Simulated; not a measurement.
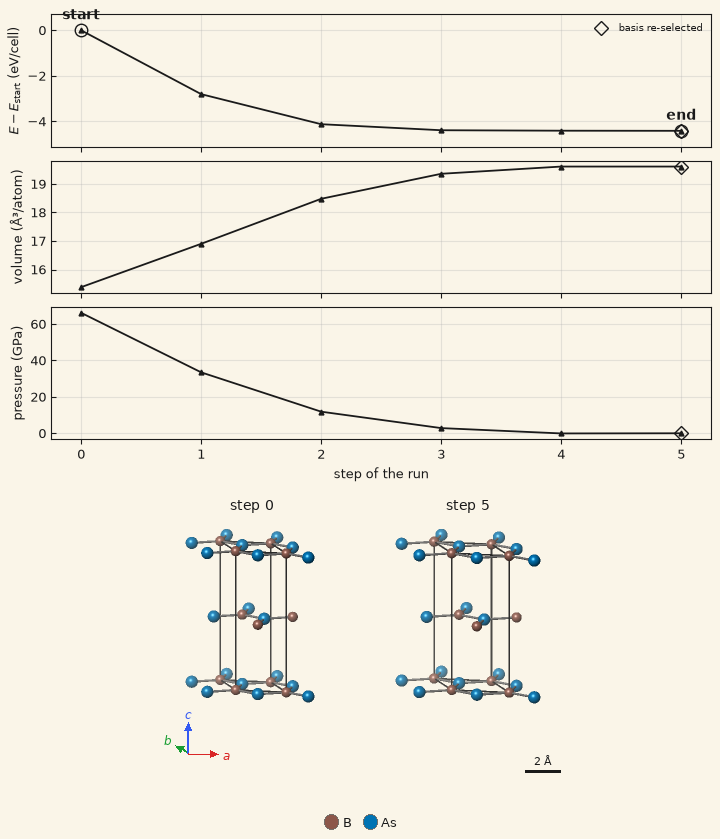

First and last geometry of a relaxation of crystalline BAs (a generated structure, set up in P-6m2) (coarse preliminary run), with the history of the run. The picture is a ball-and-stick view of the cell of the calculation, seen slightly off an axis.

Case: N → As on all its sites, cell and atoms relaxed.

Theory: DFT r2SCAN, scalar-relativistic, plane waves, PAW.

Input file:
```yaml
crystal:
  lattice:
    - [2.9589471098, 0.0, 0.0]
    - [-1.4794735549, 2.5625233656, 0.0]
    - [0.0, 0.0, 8.1143261131]
  atoms:
    - { symbol: B, position: [0.0, 0.0, 0.0] }
    - { symbol: B, position: [0.3333333333, 0.6666666667, 0.5] }
    - { symbol: As, position: [0.3333333333, 0.6666666667, 0.0] }
    - { symbol: As, position: [0.6666666667, 0.3333333333, 0.5] }
basis:
  ecutwfc: 500
kpoints:
  mp_grid: { grid: [9, 9, 4] }
hamiltonian:
  xc: r2scan
scf:
  occupations: { method: gaussian, width: 0.1 }
output:
  forces: true
  stress: true
  eigenvalues: true
relax:
  adjacent_minimum: "off"
  f_tol: 0.05
  max_steps: 60
  cell: { stress_tol: 0.5 }
```

Command:
```bash
dft run input.yaml --threads 1 --pin off --max-ram 2560MiB --backend cpu --events-out ev --progress --plain --runs-dir out
```

Q: Did the run converge, and what did it change?

A: It converged. The energy falls by 4.412 eV per cell of the calculation in 4 accepted moves (5 points after the start). All forces vanish by symmetry, so only the cell relaxes. The pressure goes from 66.16 to 0.01 GPa. At 1 point the geometry stayed and the basis and grid were re-selected for the new cell (energy shift of 5.6 meV per cell of the calculation at most each time). No atom moves by more than 0.005 Å relative to the cell. The volume changes by +27.5 %, with a = b 2.959 → 3.366 Å (+13.8 %), c 8.114 → 7.995 Å (−1.5 %). Some distances before and after: As3–As3 2.959 → 3.366 Å, B1–As3 1.708 → 1.943 Å. The space group stays P-6m2 (No. 187). Cost: 40 s on 1 thread of Intel(R) Xeon(R) 6975P-C (Granite Rapids) (shared host), peak memory 0.55 GiB.
